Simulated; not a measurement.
Run report: ZrO$_{2}$, geometry relaxation (part 1 of 3)

The run: geometry relaxation of ZrO$_{2}$ (P2₁/c, 12 atoms in the cell). Method and program: DFT PBE, scalar-relativistic, plane waves, PAW, no spin polarisation.

The structure derives from a Materials Project entry.

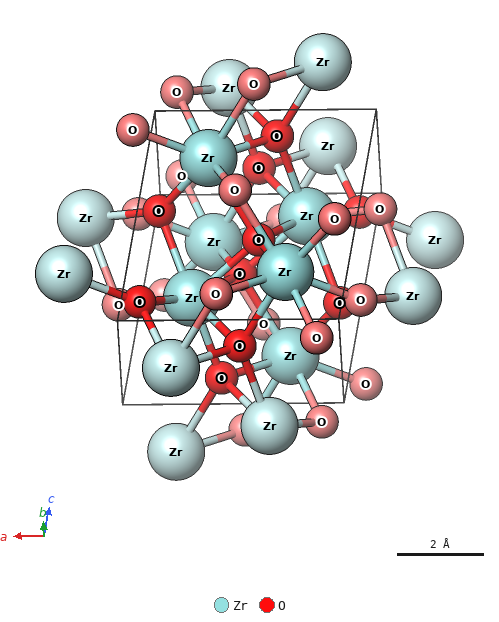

*The input geometry (ball-and-stick view of the cell of the calculation, seen at an oblique angle; neighbours outside the cell are drawn fainter). An atom can appear more than once, as a periodic image.*

The input:
```yaml
crystal:
  lattice:
    - [5.1539878368, 0.0, 0.0]
    - [0.0, 5.22810872, 0.0]
    - [-0.8738660202, 0.0, 5.2575678148]
  atoms:
    - { symbol: Zr, position: [0.72369083, 0.95785343, 0.79040241] }
    - { symbol: Zr, position: [0.72369083, 0.54214657, 0.29040241] }
    - { symbol: Zr, position: [0.27630917, 0.45785343, 0.70959759] }
    - { symbol: Zr, position: [0.27630917, 0.04214657, 0.20959759] }
    - { symbol: O, position: [0.0692086, 0.16628806, 0.84382813] }
    - { symbol: O, position: [0.0692086, 0.33371194, 0.34382813] }
    - { symbol: O, position: [0.55069697, 0.25742044, 0.02139567] }
    - { symbol: O, position: [0.44930303, 0.75742044, 0.47860433] }
    - { symbol: O, position: [0.55069697, 0.24257956, 0.52139567] }
    - { symbol: O, position: [0.44930303, 0.74257956, 0.97860433] }
    - { symbol: O, position: [0.9307914, 0.66628806, 0.65617187] }
    - { symbol: O, position: [0.9307914, 0.83371194, 0.15617187] }
basis:
  ecutwfc: 420
kpoints:
  mp_grid: { grid: [4, 4, 4] }
hamiltonian:
  xc: pbe
scf:
  occupations: { method: gaussian, width: 0.02 }
output:
  forces: true
  stress: true
  eigenvalues: true
relax:
  adjacent_minimum: "off"
  f_tol: 0.005
  max_steps: 80
  cell: { stress_tol: 0.05 }
```

Machine: 8 threads of Arm Neoverse V1, 24 GiB of memory available, shared host.

Launch command:
```bash
dft run input.yaml --threads 8 --pin off --max-ram 16384MiB --backend cpu --events-out ev --progress --plain --runs-dir out
```

The program's output:
```
Engine: dft, aarch64-unknown-linux-gnu
Pseudopotentials: kind: paw
Pseudopotential: Zr, paw, valence charge 12, recommended cutoff 420 eV (normal), Zr.paw
Pseudopotential: O, paw, valence charge 6, recommended cutoff 420 eV (normal), O.paw
Functional definition: PBE
  parameter kappa = 0.804
  parameter beta = 0.06672455060314922
  exchange = pbe_x(kappa = kappa, mu = beta*pi^2/3)
  correlation = pbe_c(beta = beta)
Crystal: 12 atoms, lattice volume = 141.668 Å³
Basis set: ecut = 420 eV, 2769 PW (Γ), exchange–correlation on 72×72×72 points (8 copies of the dense FFT grid, shifted against one another)
Bands: 60, of which v1, the nominal top of the filled ones, is band 48 counted from 1 (47 counted from 0)
Symmetry: 4 space group operations
Space group: P21/c (ITA 14), of the structure as read, at distance tolerance 5.2e-5 Å
k-points: 30 of 64
Non-local potential: Zr, projectors of the file, l = 0: 3, l = 1: 2, l = 2: 2, l = 3: 2
Non-local potential: O, projectors of the file, l = 0: 2, l = 1: 2, l = 2: 1
PAW form: soft (Blöchl's): semilocal exchange-correlation on the pseudo side does not see the compensation charge
PAW one-centre angular grid: Zr, 590 points (default); XC on 64 Gauss nodes
PAW one-centre angular grid: O, 110 points (default); XC on 64 Gauss nodes
Initial density: superposition of atomic densities (neutral atoms: chi_scale 0, normalization atom), corrected by the library's trained network
Initial wavefunctions: pseudopotential atomic-orbital guess
Functional: x = pbe(κ = 0.804, μ = 0.2195149727645171), c = pbe(β = 0.06672455060314922)
SCF iter   1: F=—  HF=-21296.107152 eV  |F-HF|=—  |Δ(HF+E_count)|=         —  Δρ=3.46e-3  dr2=5.59e-3  ethr=1.77e-3  ⟨swp⟩=5.3  Hψ=6725  notcnv=0  defer=11
preconditioner: auto → Resta (q_TF=auto, 2.557 Å⁻¹)  ε∞=4.1  [insulator: Δε(μ)=3.654 eV  Ē_g=16.681 eV  σ=0.020 eV  W_gap=1.00  n_scr=34 (ndim 8)  ℏωp=29.3 eV  f_vac=0.028  D(μ)=0.00/eV (n_scr^D=0)  ε∞_Penn≈4.1]
SCF iter   2: F=—  HF=-21296.107788 eV  |F-HF|=—  |Δ(HF+E_count)|=   6.35e-4  Δρ=1.80e-3  dr2=1.13e-3  ethr=5.82e-6  ⟨swp⟩=2.0  Hψ=3683  notcnv=0  defer=184
SCF iter   3: F=—  HF=-21296.108758 eV  |F-HF|=—  |Δ(HF+E_count)|=   9.70e-4  Δρ=7.28e-4  dr2=3.07e-4  ethr=1.18e-6  ⟨swp⟩=2.0  Hψ=2489  notcnv=0  defer=184
SCF iter   4: F=—  HF=-21296.108997 eV  |F-HF|=—  |Δ(HF+E_count)|=   2.38e-4  Δρ=9.23e-5  dr2=6.85e-6  ethr=3.19e-7  ⟨swp⟩=2.0  Hψ=2569  notcnv=0  defer=184
SCF iter   5: F=—  HF=-21296.108950 eV  |F-HF|=—  |Δ(HF+E_count)|=   4.63e-5  Δρ=5.47e-5  dr2=3.39e-6  ethr=7.14e-9  ⟨swp⟩=2.0  Hψ=2936  notcnv=0  defer=184
SCF iter   6: F=—  HF=-21296.108950 eV  |F-HF|=—  |Δ(HF+E_count)|=   2.18e-7  Δρ=1.49e-5  dr2=3.04e-7  ethr=3.53e-9  ⟨swp⟩=2.0  Hψ=2456  notcnv=0  defer=184
SCF iter   7: F=-21296.108950 eV  HF=-21296.108950 eV  |F-HF|=2.67e-8  |Δ(HF+E_count)|=   1.43e-7  Δρ=4.04e-6  dr2=2.31e-8  ethr=1.04e-10  ⟨swp⟩=10.3  Hψ=6955  notcnv=0
SCF 1 converged in 7 iterations: F = -21296.108950 eV  dr2 = 2.31e-8
  greatest PAW one-centre occupation: 0.995 electrons in one spin orbital (limit 2), on the Zr atom at site 3 (counted from 0), in its partial waves of l = 0
relax step   1: F+E_penalty+E_count = -21296.10895024 eV  Δ(F+E_penalty+E_count) = +0.000e0 eV  max|allowed force component| = 3.313e-2 eV/Å  Δτ_max = 0.0000 Å  P = +3.389 GPa  Ω = 141.668 Å³  (7 SCF iters, dr2 threshold 1.00e-7 eV, accepted)
Crystal: 12 atoms, lattice volume = 144.337 Å³
Basis set: ecut = 420 eV, 2845 PW (Γ), exchange–correlation on 72×72×72 points (8 copies of the dense FFT grid, shifted against one another)
Initial density: handed on by an earlier stage of this run
Initial wavefunctions: those handed on with the density
iter 1 solved again at ethr=9.74e-6 eV; its pass at ethr=3.10e-3 eV (dr2=9.35e-3 eV) is discarded
SCF iter   1: F=—  HF=-21296.121675 eV  |F-HF|=—  |Δ(HF+E_count)|=         —  Δρ=2.76e-3  dr2=9.30e-3  ethr=9.74e-6  ⟨swp⟩=2.9  Hψ=8077  notcnv=0  defer=2
preconditioner: auto → Resta (q_TF=auto, 2.549 Å⁻¹)  ε∞=4.1  [insulator: Δε(μ)=3.603 eV  Ē_g=16.570 eV  σ=0.020 eV  W_gap=1.00  n_scr=36 (ndim 8)  ℏωp=29.0 eV  f_vac=0.033  D(μ)=0.00/eV (n_scr^D=0)  ε∞_Penn≈4.1]
SCF iter   2: F=—  HF=-21296.119566 eV  |F-HF|=—  |Δ(HF+E_count)|=   2.11e-3  Δρ=9.82e-4  dr2=1.75e-3  ethr=9.68e-6  ⟨swp⟩=2.1  Hψ=3126  notcnv=0  defer=2
SCF iter   3: F=—  HF=-21296.119334 eV  |F-HF|=—  |Δ(HF+E_count)|=   2.32e-4  Δρ=5.37e-4  dr2=5.68e-4  ethr=1.82e-6  ⟨swp⟩=2.2  Hψ=2392  notcnv=0  defer=2
SCF iter   4: F=—  HF=-21296.119247 eV  |F-HF|=—  |Δ(HF+E_count)|=   8.70e-5  Δρ=1.25e-4  dr2=2.49e-5  ethr=5.92e-7  ⟨swp⟩=2.0  Hψ=2632  notcnv=0  defer=2
SCF iter   5: F=—  HF=-21296.119271 eV  |F-HF|=—  |Δ(HF+E_count)|=   2.39e-5  Δρ=5.22e-5  dr2=3.44e-6  ethr=2.59e-8  ⟨swp⟩=2.0  Hψ=2616  notcnv=0  defer=2
SCF iter   6: F=—  HF=-21296.119272 eV  |F-HF|=—  |Δ(HF+E_count)|=   9.57e-7  Δρ=3.27e-5  dr2=1.40e-6  ethr=1.25e-9  ⟨swp⟩=7.7  Hψ=7805  notcnv=0
SCF iter   7: F=-21296.119272 eV  HF=-21296.119272 eV  |F-HF|=6.21e-8  |Δ(HF+E_count)|=   1.72e-7  Δρ=1.29e-5  dr2=2.27e-7  ethr=1.25e-9  ⟨swp⟩=4.1  Hψ=4725  notcnv=0
SCF 2 converged in 7 iterations: F = -21296.119272 eV  dr2 = 2.27e-7
relax step   2: F+E_penalty+E_count = -21296.11927186 eV  Δ(F+E_penalty+E_count) = -1.032e-2 eV  max|allowed force component| = 3.781e-2 eV/Å  Δτ_max = 0.0046 Å  P = -0.800 GPa  Ω = 144.337 Å³  energy of the carried Pulay correction = -1.097e-2 eV  (7 SCF iters, dr2 threshold 1.20e-6 eV, accepted)
Crystal: 12 atoms, lattice volume = 143.874 Å³
Basis set: ecut = 420 eV, 2835 PW (Γ), exchange–correlation on 72×72×72 points (8 copies of the dense FFT grid, shifted against one another)
iter 1 solved again at ethr=3.55e-7 eV; its pass at ethr=3.10e-3 eV (dr2=3.41e-4 eV) is discarded
SCF iter   1: F=—  HF=-21296.123004 eV  |F-HF|=—  |Δ(HF+E_count)|=         —  Δρ=5.29e-4  dr2=3.11e-4  ethr=3.55e-7  ⟨swp⟩=2.4  Hψ=7604  notcnv=0
preconditioner: auto → Resta (q_TF=auto, 2.550 Å⁻¹)  ε∞=4.1  [insulator: Δε(μ)=3.604 eV  Ē_g=16.596 eV  σ=0.020 eV  W_gap=1.00  n_scr=36 (ndim 8)  ℏωp=29.0 eV  f_vac=0.029  D(μ)=0.00/eV (n_scr^D=0)  ε∞_Penn≈4.1]
SCF iter   2: F=—  HF=-21296.122869 eV  |F-HF|=—  |Δ(HF+E_count)|=   1.35e-4  Δρ=2.42e-4  dr2=7.94e-5  ethr=3.24e-7  ⟨swp⟩=2.0  Hψ=2576  notcnv=0
SCF iter   3: F=—  HF=-21296.122865 eV  |F-HF|=—  |Δ(HF+E_count)|=   4.19e-6  Δρ=1.26e-4  dr2=2.28e-5  ethr=8.27e-8  ⟨swp⟩=2.2  Hψ=2557  notcnv=0
SCF iter   4: F=-21296.122866 eV  HF=-21296.122866 eV  |F-HF|=8.27e-7  |Δ(HF+E_count)|=   4.88e-7  Δρ=2.87e-5  dr2=1.13e-6  ethr=1.25e-9  ⟨swp⟩=6.3  Hψ=8737  notcnv=0
SCF 3 converged in 4 iterations: F = -21296.122866 eV  dr2 = 1.13e-6
relax step   3: F+E_penalty+E_count = -21296.12286637 eV  Δ(F+E_penalty+E_count) = -3.595e-3 eV  max|allowed force component| = 3.552e-2 eV/Å  Δτ_max = 0.0047 Å  P = -0.115 GPa  Ω = 143.874 Å³  energy of the carried Pulay correction = -9.080e-3 eV  (4 SCF iters, dr2 threshold 1.20e-6 eV, accepted)
Crystal: 12 atoms, lattice volume = 144.048 Å³
Basis set: ecut = 420 eV, 2839 PW (Γ), exchange–correlation on 72×72×72 points (8 copies of the dense FFT grid, shifted against one another)
iter 1 solved again at ethr=6.65e-6 eV; its pass at ethr=3.10e-3 eV (dr2=6.39e-3 eV) is discarded
SCF iter   1: F=—  HF=-21296.121185 eV  |F-HF|=—  |Δ(HF+E_count)|=         —  Δρ=2.70e-3  dr2=6.48e-3  ethr=6.65e-6  ⟨swp⟩=3.8  Hψ=7011  notcnv=0
preconditioner: auto → Resta (q_TF=auto, 2.550 Å⁻¹)  ε∞=4.1  [insulator: Δε(μ)=3.690 eV  Ē_g=16.604 eV  σ=0.020 eV  W_gap=1.00  n_scr=36 (ndim 8)  ℏωp=29.0 eV  f_vac=0.029  D(μ)=0.00/eV (n_scr^D=0)  ε∞_Penn≈4.1]
SCF iter   2: F=—  HF=-21296.120654 eV  |F-HF|=—  |Δ(HF+E_count)|=   5.31e-4  Δρ=1.49e-3  dr2=1.97e-3  ethr=6.65e-6  ⟨swp⟩=2.3  Hψ=2599  notcnv=0
SCF iter   3: F=—  HF=-21296.120789 eV  |F-HF|=—  |Δ(HF+E_count)|=   1.35e-4  Δρ=8.72e-4  dr2=9.02e-4  ethr=2.06e-6  ⟨swp⟩=2.0  Hψ=2527  notcnv=0
SCF iter   4: F=—  HF=-21296.120641 eV  |F-HF|=—  |Δ(HF+E_count)|=   1.47e-4  Δρ=1.14e-4  dr2=1.35e-5  ethr=9.40e-7  ⟨swp⟩=2.0  Hψ=2566  notcnv=0
SCF iter   5: F=—  HF=-21296.120550 eV  |F-HF|=—  |Δ(HF+E_count)|=   9.09e-5  Δρ=2.24e-5  dr2=5.61e-7  ethr=1.41e-8  ⟨swp⟩=2.0  Hψ=2774  notcnv=0
SCF iter   6: F=-21296.120551 eV  HF=-21296.120551 eV  |F-HF|=1.10e-7  |Δ(HF+E_count)|=   8.05e-7  Δρ=1.30e-5  dr2=1.99e-7  ethr=2.19e-10  ⟨swp⟩=7.5  Hψ=8093  notcnv=0
SCF 4 converged in 6 iterations: F = -21296.120551 eV  dr2 = 1.99e-7
relax step   4: F+E_penalty+E_count = -21296.12055097 eV  Δ(F+E_penalty+E_count) = +2.315e-3 eV  max|allowed force component| = 1.717e-1 eV/Å  Δτ_max = 0.0251 Å  P = +0.168 GPa  Ω = 144.048 Å³  energy of the carried Pulay correction = -9.789e-3 eV  (6 SCF iters, dr2 threshold 2.11e-7 eV, rejected (line search))
Crystal: 12 atoms, lattice volume = 143.868 Å³
Basis set: ecut = 420 eV, 2837 PW (Γ), exchange–correlation on 72×72×72 points (8 copies of the dense FFT grid, shifted against one another)
iter 1 solved again at ethr=2.92e-6 eV; its pass at ethr=3.10e-3 eV (dr2=2.81e-3 eV) is discarded
SCF iter   1: F=—  HF=-21296.124619 eV  |F-HF|=—  |Δ(HF+E_count)|=         —  Δρ=1.80e-3  dr2=2.76e-3  ethr=2.92e-6  ⟨swp⟩=3.1  Hψ=6837  notcnv=0  defer=2
preconditioner: auto → Resta (q_TF=auto, 2.550 Å⁻¹)  ε∞=4.1  [insulator: Δε(μ)=3.613 eV  Ē_g=16.604 eV  σ=0.020 eV  W_gap=1.00  n_scr=36 (ndim 8)  ℏωp=29.0 eV  f_vac=0.030  D(μ)=0.00/eV (n_scr^D=0)  ε∞_Penn≈4.1]
SCF iter   2: F=—  HF=-21296.124336 eV  |F-HF|=—  |Δ(HF+E_count)|=   2.83e-4  Δρ=9.45e-4  dr2=7.46e-4  ethr=2.87e-6  ⟨swp⟩=2.4  Hψ=2400  notcnv=0
SCF iter   3: F=—  HF=-21296.124360 eV  |F-HF|=—  |Δ(HF+E_count)|=   2.35e-5  Δρ=5.17e-4  dr2=2.93e-4  ethr=7.77e-7  ⟨swp⟩=2.0  Hψ=2520  notcnv=0
SCF iter   4: F=—  HF=-21296.124325 eV  |F-HF|=—  |Δ(HF+E_count)|=   3.46e-5  Δρ=7.63e-5  dr2=6.92e-6  ethr=3.06e-7  ⟨swp⟩=2.0  Hψ=2524  notcnv=0
SCF iter   5: F=—  HF=-21296.124244 eV  |F-HF|=—  |Δ(HF+E_count)|=   8.14e-5  Δρ=1.96e-5  dr2=4.72e-7  ethr=7.21e-9  ⟨swp⟩=2.0  Hψ=2815  notcnv=0
SCF iter   6: F=—  HF=-21296.124244 eV  |F-HF|=—  |Δ(HF+E_count)|=   2.89e-7  Δρ=1.48e-5  dr2=2.61e-7  ethr=4.92e-10  ⟨swp⟩=2.0  Hψ=2760  notcnv=0
SCF iter   7: F=—  HF=-21296.124244 eV  |F-HF|=—  |Δ(HF+E_count)|=   5.65e-9  Δρ=2.47e-6  dr2=9.06e-9  ethr=2.72e-10  ⟨swp⟩=2.0  Hψ=2744  notcnv=0
SCF iter   8: F=—  HF=-21296.124244 eV  |F-HF|=—  |Δ(HF+E_count)|=   1.05e-8  Δρ=6.12e-7  dr2=5.99e-10  ethr=9.44e-12  ⟨swp⟩=2.0  Hψ=2668  notcnv=0
SCF iter   9: F=-21296.124244 eV  HF=-21296.124244 eV  |F-HF|=2.91e-11  |Δ(HF+E_count)|=  8.22e-10  Δρ=1.19e-7  dr2=1.96e-11  ethr=1.00e-12  ⟨swp⟩=6.7  Hψ=7110  notcnv=0
SCF 5 converged in 9 iterations: F = -21296.124244 eV  dr2 = 1.96e-11
relax step   5: F+E_penalty+E_count = -21296.12424398 eV  Δ(F+E_penalty+E_count) = -1.378e-3 eV  max|allowed force component| = 3.208e-2 eV/Å  Δτ_max = 0.0123 Å  P = +0.128 GPa  Ω = 143.868 Å³  energy of the carried Pulay correction = -9.055e-3 eV  (9 SCF iters, accepted)
Crystal: 12 atoms, lattice volume = 144.172 Å³
Basis set: ecut = 420 eV, 2841 PW (Γ), exchange–correlation on 72×72×72 points (8 copies of the dense FFT grid, shifted against one another)
iter 1 solved again at ethr=6.40e-6 eV; its pass at ethr=3.10e-3 eV (dr2=6.14e-3 eV) is discarded
SCF iter   1: F=—  HF=-21296.124093 eV  |F-HF|=—  |Δ(HF+E_count)|=         —  Δρ=2.58e-3  dr2=6.49e-3  ethr=6.40e-6  ⟨swp⟩=4.2  Hψ=7155  notcnv=0  defer=1
preconditioner: auto → Resta (q_TF=auto, 2.550 Å⁻¹)  ε∞=4.1  [insulator: Δε(μ)=3.655 eV  Ē_g=16.595 eV  σ=0.020 eV  W_gap=1.00  n_scr=36 (ndim 8)  ℏωp=29.0 eV  f_vac=0.031  D(μ)=0.00/eV (n_scr^D=0)  ε∞_Penn≈4.1]
SCF iter   2: F=—  HF=-21296.123968 eV  |F-HF|=—  |Δ(HF+E_count)|=   1.25e-4  Δρ=1.56e-3  dr2=2.45e-3  ethr=6.40e-6  ⟨swp⟩=1.1  Hψ=1802  notcnv=0
SCF iter   3: F=—  HF=-21296.124139 eV  |F-HF|=—  |Δ(HF+E_count)|=   1.71e-4  Δρ=5.87e-4  dr2=4.34e-4  ethr=2.55e-6  ⟨swp⟩=2.1  Hψ=2593  notcnv=0
SCF iter   4: F=—  HF=-21296.124058 eV  |F-HF|=—  |Δ(HF+E_count)|=   8.09e-5  Δρ=1.15e-4  dr2=1.02e-5  ethr=4.52e-7  ⟨swp⟩=2.0  Hψ=2509  notcnv=0
SCF iter   5: F=—  HF=-21296.124024 eV  |F-HF|=—  |Δ(HF+E_count)|=   3.46e-5  Δρ=2.23e-5  dr2=6.11e-7  ethr=1.06e-8  ⟨swp⟩=2.0  Hψ=2707  notcnv=0
SCF iter   6: F=—  HF=-21296.124024 eV  |F-HF|=—  |Δ(HF+E_count)|=   5.90e-7  Δρ=1.54e-5  dr2=2.81e-7  ethr=1.20e-10  ⟨swp⟩=8.0  Hψ=8154  notcnv=0
SCF iter   7: F=-21296.124024 eV  HF=-21296.124024 eV  |F-HF|=1.59e-8  |Δ(HF+E_count)|=   2.39e-8  Δρ=4.43e-6  dr2=2.42e-8  ethr=1.20e-10  ⟨swp⟩=2.0  Hψ=6102  notcnv=0
SCF 6 converged in 7 iterations: F = -21296.124024 eV  dr2 = 2.42e-8
  greatest PAW one-centre occupation: 0.995 electrons in one spin orbital (limit 2), on the Zr atom at site 2 (counted from 0), in its partial waves of l = 0
```

The PBE cell relaxation behind this (12 atoms in its input) took 28 s of wall time on 8 threads of Arm Neoverse V1. The machine was shared with other jobs. The program was a development build.
